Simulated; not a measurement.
## HfTe$_{2}$: a changed input and its effect

System: HfTe$_{2}$ (P-3m1, 3 atoms in the cell).
Method of the first run: DFT PBE+D3(BJ), scalar-relativistic, plane waves, PAW, no spin polarisation.

The structure derives from a Materials Project entry. Text and figures count atoms from 1; the logs count them from 0 in places.

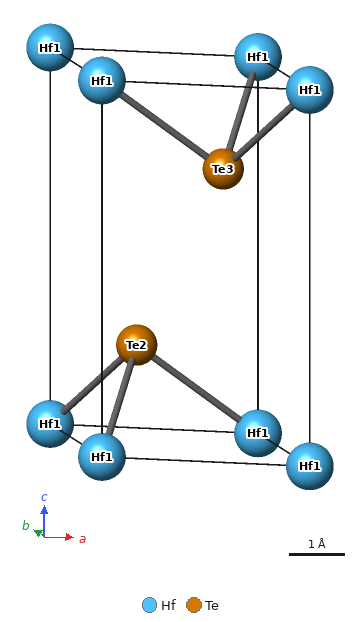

Fig. 1: The structure as given in the input (ball-and-stick view of the cell of the calculation, seen slightly off an axis; atoms are numbered from 1 in the order of the input). Near neighbours in the crystal (not all of them lie inside the picture): Hf has 6 Te at 2.89 Å; Te has 3 Hf at 2.89 Å.

## The input, the first run
```yaml
crystal:
  lattice:
    - [3.9924001523, 0.0, 0.0]
    - [-1.9962000762, 3.457519954, 0.0]
    - [0.0, 0.0, 7.03236271]
  atoms:
    - { symbol: Hf, position: [0.0, 0.0, 0.0] }
    - { symbol: Te, position: [0.33333333, 0.66666667, 0.24730065] }
    - { symbol: Te, position: [0.66666667, 0.33333333, 0.75269935] }
basis:
  ecutwfc: 420
kpoints:
  mp_grid: { grid: [6, 6, 4] }
hamiltonian:
  xc: pbe
  dispersion: d3bj
scf:
  occupations: { method: gaussian, width: 0.1 }
output:
  forces: true
  stress: true
  eigenvalues: true
```

Command:
```bash
dft run input.yaml --threads 1 --pin off --max-ram 2560MiB --backend cpu --events-out ev --progress --plain --runs-dir out
```

Hardware: 1 thread of Arm Neoverse V2, 24 GiB of memory available, shared host.

## Output, shortened to warnings, some set-up lines, iterations and results (the first run)
```
Basis set: ecut = 420 eV, 1943 PW (Γ), exchange–correlation on 54×54×96 points (8 copies of the dense FFT grid, shifted against one another)
Symmetry: 12 space group operations
k-points: 24 of 144
Initial density: superposition of atomic densities (neutral atoms: chi_scale 0, normalization atom), corrected by the library's trained network
[...]
SCF iter   1: F=—  HF=-29684.937328 eV  |F-HF|=—  |Δ(HF+E_count)|=         —  Δρ=1.41e-3  dr2=2.27e-3  ethr=1.77e-3  ⟨swp⟩=6.1  Hψ=3236  notcnv=0
SCF iter   2: F=—  HF=-29684.937909 eV  |F-HF|=—  |Δ(HF+E_count)|=   5.81e-4  Δρ=6.66e-4  dr2=6.97e-4  ethr=3.91e-6  ⟨swp⟩=2.6  Hψ=1738  notcnv=0
SCF iter   3: F=—  HF=-29684.937691 eV  |F-HF|=—  |Δ(HF+E_count)|=   2.18e-4  Δρ=2.77e-4  dr2=9.54e-5  ethr=1.20e-6  ⟨swp⟩=2.0  Hψ=1485  notcnv=0
SCF iter   4: F=—  HF=-29684.937663 eV  |F-HF|=—  |Δ(HF+E_count)|=   2.85e-5  Δρ=5.87e-5  dr2=4.10e-6  ethr=1.64e-7  ⟨swp⟩=2.0  Hψ=1482  notcnv=0
SCF iter   5: F=—  HF=-29684.937663 eV  |F-HF|=—  |Δ(HF+E_count)|=   5.00e-7  Δρ=2.11e-5  dr2=4.61e-7  ethr=7.07e-9  ⟨swp⟩=2.0  Hψ=1508  notcnv=0
SCF iter   6: F=-29684.937663 eV  HF=-29684.937663 eV  |F-HF|=1.78e-8  |Δ(HF+E_count)|=   1.60e-7  Δρ=6.80e-6  dr2=7.00e-8  ethr=1.72e-10  ⟨swp⟩=7.2  Hψ=3781  notcnv=0
SCF 1 converged in 6 iterations: F = -29684.937663 eV  dr2 = 7.00e-8
SCF converged after 6 iterations
Free energy (F): -29684.937663 eV
Harris-Foulkes:  -29684.937663 eV  (|F-HF|=1.78e-8)
Internal energy: -29684.931353 eV  (E = F + TS)
E sigma→0 (E₀):  -29684.934508 eV
Entropy (-TS):   -0.006310 eV (-2.103 meV/atom)
Fermi energy:    10.240771 eV
--- Per-component energies (eV) ---
  E_band       = -707.295185
  E_kinetic    = 781.280762
  E_local      = -10685.211366  (includes V_loc(G=0)·N_el)
  E_nonlocal   = -1864.498055
  E_hartree    = 5434.590104
  E_xc         = -547.551131
  E_vxc        = -473.110358  (∫ρ·V_xc dr)
  E_paw        = -16251.606887  (= ΣΔE_a)
  E_vpaw       = 665.055188  (= ΣTr[D̂ρ^β])
  E_aug_tail   = -0.000359  (compensation charges beyond the density's cutoff)
  E_ewald      = -6550.728250
  E_disp       = -1.206170  (pairwise vdW)
  E_smearing   = -0.006310  (= −TS)
  E_closure    = -0.000000  (closes the sum)
  Σ components = -29684.937663   (vs F -29684.937663, Δ=0.00e0)
--- Forces (eV/Å), atoms counted from 1 ---
  atom   1  Hf     0.00000000     0.00000000     0.00000000
  atom   2  Te    -0.00000000     0.00000000     0.25077357
  atom   3  Te     0.00000000    -0.00000000    -0.25077357
  max |Σ_I F_I| component: 2.31e-18 eV/Å
--- Stress (GPa, compression-positive) ---
       -1.932480      -0.000000      -0.000000
       -0.000000      -1.932480       0.000000
       -0.000000       0.000000      -0.467411
  P = ⅓ Tr σ = -1.4441 GPa (-14.441 kbar)
```

The second run used a changed input.

## The two runs side by side

| quantity | the first run | the second run |
| --- | --- | --- |
| outcome | converged | converged |
| free energy per atom (eV) | −9894.9792 | −9894.9859 |
| energy per atom, smearing taken to zero (eV) | −9894.9782 | −9894.9854 |
| gap on the mesh (eV) | 0.00 | 0.00 |
| pressure (GPa) | −1.44 | −1.31 |
| largest force (eV/Å) | 0.251 | 0.221 |
| SCF iterations | 6 | 7 |
| irreducible k-points | 24 | 100 |
| plane waves at Γ | 1943 | 1943 |
| wall time (shared host) | 3.2 s | 16 s |

What was changed in the input?

The change (lines with − go, lines with + come):
```diff
-  mp_grid: { grid: [6, 6, 4] }
+  mp_grid: { grid: [12, 12, 6] }
+  populations: true
```

The free energy of the second run is 6.7 meV per atom lower, which measures how much it depends on this numerical setting. The largest force goes from 0.251 to 0.221 eV/Å. The SCF takes 7 iterations against 6. The irreducible k-points go from 24 to 100. On the same kind of shared host the second run took about 4.8 times as long.

## Output, shortened to warnings, some set-up lines, iterations and results (the second run)
```
Basis set: ecut = 420 eV, 1943 PW (Γ), exchange–correlation on 54×54×96 points (8 copies of the dense FFT grid, shifted against one another)
Symmetry: 12 space group operations
k-points: 100 of 864
Initial density: superposition of atomic densities (neutral atoms: chi_scale 0, normalization atom), corrected by the library's trained network
[...]
SCF iter   1: F=—  HF=-29684.957053 eV  |F-HF|=—  |Δ(HF+E_count)|=         —  Δρ=1.13e-3  dr2=1.07e-3  ethr=1.77e-3  ⟨swp⟩=5.9  Hψ=13472  notcnv=0
SCF iter   2: F=—  HF=-29684.958128 eV  |F-HF|=—  |Δ(HF+E_count)|=   1.08e-3  Δρ=6.05e-4  dr2=1.91e-3  ethr=1.85e-6  ⟨swp⟩=2.9  Hψ=7571  notcnv=0
SCF iter   3: F=—  HF=-29684.957904 eV  |F-HF|=—  |Δ(HF+E_count)|=   2.23e-4  Δρ=3.70e-4  dr2=7.05e-4  ethr=1.85e-6  ⟨swp⟩=2.2  Hψ=6211  notcnv=0
SCF iter   4: F=—  HF=-29684.957800 eV  |F-HF|=—  |Δ(HF+E_count)|=   1.05e-4  Δρ=1.14e-4  dr2=6.72e-5  ethr=1.22e-6  ⟨swp⟩=2.0  Hψ=3915  notcnv=0
SCF iter   5: F=—  HF=-29684.957779 eV  |F-HF|=—  |Δ(HF+E_count)|=   2.07e-5  Δρ=2.77e-5  dr2=4.07e-6  ethr=1.16e-7  ⟨swp⟩=2.0  Hψ=4023  notcnv=0
SCF iter   6: F=—  HF=-29684.957778 eV  |F-HF|=—  |Δ(HF+E_count)|=   7.49e-7  Δρ=6.25e-6  dr2=1.05e-7  ethr=7.02e-9  ⟨swp⟩=2.0  Hψ=4878  notcnv=0
SCF iter   7: F=-29684.957778 eV  HF=-29684.957778 eV  |F-HF|=3.38e-9  |Δ(HF+E_count)|=   1.86e-8  Δρ=2.20e-6  dr2=3.31e-9  ethr=1.72e-10  ⟨swp⟩=8.8  Hψ=14017  notcnv=0
SCF 1 converged in 7 iterations: F = -29684.957778 eV  dr2 = 3.31e-9
SCF converged after 7 iterations
Free energy (F): -29684.957778 eV
Harris-Foulkes:  -29684.957778 eV  (|F-HF|=3.38e-9)
Internal energy: -29684.954842 eV  (E = F + TS)
E sigma→0 (E₀):  -29684.956310 eV
Entropy (-TS):   -0.002936 eV (-0.979 meV/atom)
Fermi energy:    10.183958 eV
--- Per-component energies (eV) ---
  E_band       = -707.448308
  E_kinetic    = 781.285042
  E_local      = -10685.112961  (includes V_loc(G=0)·N_el)
  E_nonlocal   = -1864.470809
  E_hartree    = 5434.478164
  E_xc         = -547.596304
  E_vxc        = -473.163433  (∫ρ·V_xc dr)
  E_paw        = -16251.603196  (= ΣΔE_a)
  E_vpaw       = 665.057411  (= ΣTr[D̂ρ^β])
  E_aug_tail   = -0.000359  (compensation charges beyond the density's cutoff)
  E_ewald      = -6550.728250
  E_disp       = -1.206170  (pairwise vdW)
  E_smearing   = -0.002936  (= −TS)
  E_closure    = -0.000000  (closes the sum)
  Σ components = -29684.957778   (vs F -29684.957778, Δ=0.00e0)
--- Forces (eV/Å), atoms counted from 1 ---
  atom   1  Hf     0.00000000     0.00000000     0.00000000
  atom   2  Te     0.00000000     0.00000000     0.22127724
  atom   3  Te     0.00000000    -0.00000000    -0.22127724
  max |Σ_I F_I| component: 1.16e-18 eV/Å
--- Stress (GPa, compression-positive) ---
       -1.627936      -0.000000      -0.000000
       -0.000000      -1.627936       0.000000
       -0.000000       0.000000      -0.688878
  P = ⅓ Tr σ = -1.3149 GPa (-13.149 kbar)
--- Löwdin populations: 3 sites ---
  site symbol       q [e]
     0     Hf     25.5607
     1     Te     16.1404
     2     Te     16.1404
  spilling = 0.002732 (of n_electrons = 58.000000)
```

For both runs: Spin–orbit coupling is left out, which matters for Hf.
